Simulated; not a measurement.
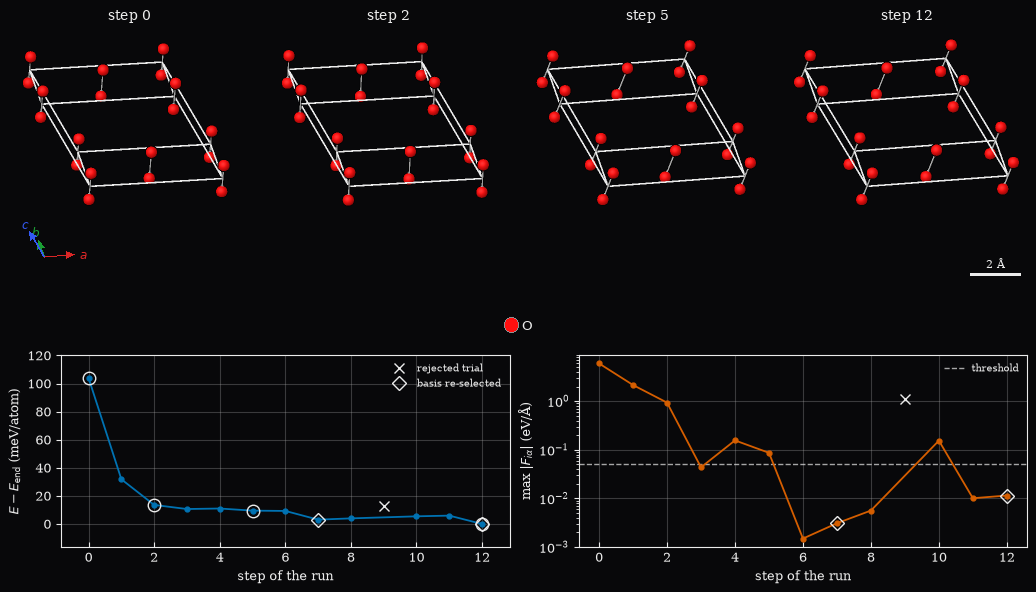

Frames of a relaxation of a crystal of O (set up in C2/m) (coarse preliminary run), marked on the history of the run. A ball-and-stick model of the conventional cell (2 times the calculation's cell), seen from a free direction. Lengths and directions refer to the drawn axes.

All numbers below come from DFT PBE+D3(BJ), scalar-relativistic, plane waves, PAW. Set-up: plane-wave cutoff 420 eV; k-point mesh 8 × 8 × 6; occupations gaussian; smearing width 0.1 eV; collinear spin; cell and atoms relaxed; force threshold 0.05 eV/Å; at most 80 steps.

**Describe the path.**

Over 9 accepted moves (12 points after the start) the energy falls by 104 meV per atom. Largest force component: 6 eV/Å at the start, 0.011 eV/Å at the end. Pressure: 11.41 GPa at the start and 0.26 GPa at the end. The line search rejected the trial step at point 9 of the run, counted from 0. The SCF was repeated twice at an unchanged geometry on a basis and grid sized afresh for the cell, which shifted the energy by 6.2 meV per atom at most. The largest moves relative to the cell, 0.16 Å, are those of O atoms. The drawn cell changes as follows: a 5.403 → 5.740 Å (+6.2 %), b 3.429 → 3.524 Å (+2.8 %), c 4.232 → 4.261 Å (+0.7 %), β 117.7° → 117.2°; the volume changes by +10.4 %. Some distances before and after: O–O 1.150 → 1.218 Å. The space group stays C2/m (No. 12). Energy changes below include the shifts from bases selected anew. From step 0 to 2: O atoms move most (0.03 Å), volume +1.4 %, energy −90.4 meV per atom. From step 2 to 5: O atoms move most (0.18 Å), volume +4.0 %, energy −4.1 meV per atom. From step 5 to 12: volume +4.6 %, energy −9.5 meV per atom.

```tsv
step	E − E(0), meV/atom	largest force component, eV/Å	pressure, GPa	volume, Å³/atom	note
0	0.00	5.9627	11.41	17.360	
1	-72.13	2.1458	-4.10	18.244	
2	-90.38	0.9337	2.39	17.599	
3	-93.31	0.0437	0.38	17.848	
4	-92.94	0.1561	0.01	18.022	
5	-94.45	0.0867	0.13	18.309	
6	-94.67	0.0015	0.00	18.286	
7	-100.86	0.0031	0.51	18.286	same geometry, new basis
8	-99.97	0.0056	0.27	18.737	
9	-91.36	1.0856	-2.00	19.175	rejected
10	-98.50	0.1543	0.37	19.034	
11	-98.00	0.0101	0.03	19.157	
12	-103.95	0.0115	0.26	19.157	same geometry, new basis
```

Run time: a run of the PBE+D3(BJ) cell relaxation behind this (2 atoms in its input) took 39 s of wall time on one thread of Intel Xeon 6975P-C (Granite Rapids), with a peak memory of 0.41 GiB. Launch command: `dft run input.yaml --threads 1 --pin off --max-ram 2560MiB --backend cpu --events-out ev --progress --plain --runs-dir out`. The host was shared with other jobs. The program was a development build.
